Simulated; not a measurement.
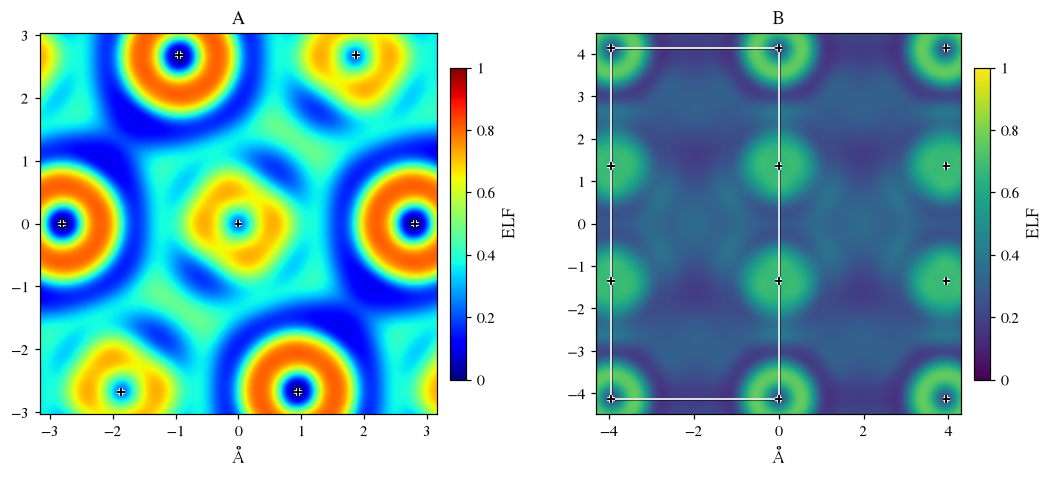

The electron localisation function of 2 systems, each on a plane through atoms (crosses mark nuclei in the plane).

The calculation used an electronic-structure code, DFT PBEsol, scalar-relativistic, plane waves, PAW.

System 1: ZrOs, the (111) plane of the conventional cell. Space group Cmmm; changed on purpose from its base cell (strain +0.0150 x Voigt [0, 0, 0, 0, 1, 0], atoms carried along); computed pressure about −3 GPa in this cell; computed without spin polarisation.

System 2: MoPt$_{2}$, the (100) plane of the conventional cell. Space group Immm; changed on purpose from its base cell (uniaxial strain along a, b, c and atoms relaxed: -1.0 %); computed without spin polarisation.

```
CELL_PARAMETERS angstrom
2.71734 0.00000 0.00000
0.00000 3.95219 0.00000
0.00000 0.00000 8.26609
ATOMIC_POSITIONS crystal
Mo 0.00000 0.00000 0.00000
Mo 0.50000 0.50000 0.50000
Pt 0.50000 0.50000 0.83658
Pt 0.00000 0.00000 0.66342
Pt 0.00000 0.00000 0.33658
Pt 0.50000 0.50000 0.16342
```

> Match each panel to its system.

Panel A is system 1, ZrOs: the plane holds Zr and Os. Zr–Os (2.81 Å): the ELF is about 0.30 at the midpoint: no shared electron pair shows on this line. Panel B is system 2, MoPt$_{2}$: the plane holds Mo and Pt. Pt–Pt (2.70 Å): the ELF is about 0.25 at the midpoint (no localised pair shows between them).

Wall times: PBEsol single point (2 atoms), 18 s; PBEsol cell relaxation (6 atoms), 4.8 min. They ran on one thread of Arm Neoverse V1. Launch command: `dft run input.yaml --threads 1 --pin off --max-ram 2560MiB --backend cpu --events-out ev --progress --plain --runs-dir out`. Each time covers all that its run computed. The hosts were shared with other jobs. The program was a development build.
